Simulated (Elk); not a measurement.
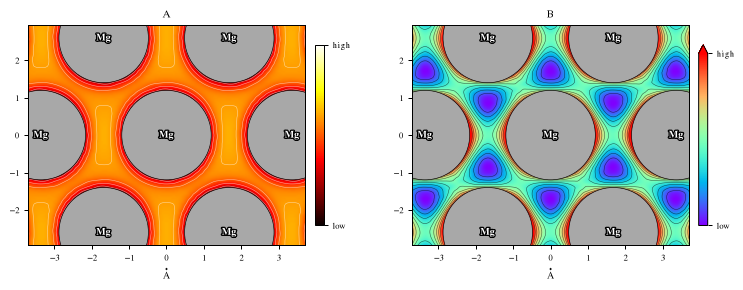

Mg: 2 fields on the (11̄0) plane of the conventional cell, with unlabelled colour scales. Grey discs cover the atomic cores.

Space group I4/mmm; a cell that goes back to a database of computed crystals (as listed there, or changed since), not necessarily the ambient phase.

The calculation used Kohn-Sham DFT of a periodic cell, PBE, APW+lo with extra local orbitals in Elk.

Question: The panels show electron density and electron localisation function in some order. Assign them.

Answer: Panel A: electron localisation function. Panel B: electron density. From the grid: Mg–Mg (3.09 Å): ρ is about 0.1 e/Å³ halfway; the ELF reaches about 0.55 near the midpoint. Mg–Mg (3.36 Å): ρ is about 0.1 e/Å³ halfway; the ELF peaks at about 0.65 between the atoms.

Run time: the PBE single point behind this needed 21 s (wall time) on 4 threads of Intel Xeon Platinum 8259CL (Skylake/Cascade Lake). Launch command: `OMP_NUM_THREADS=4 elk`. The host was shared, so the time is rough.
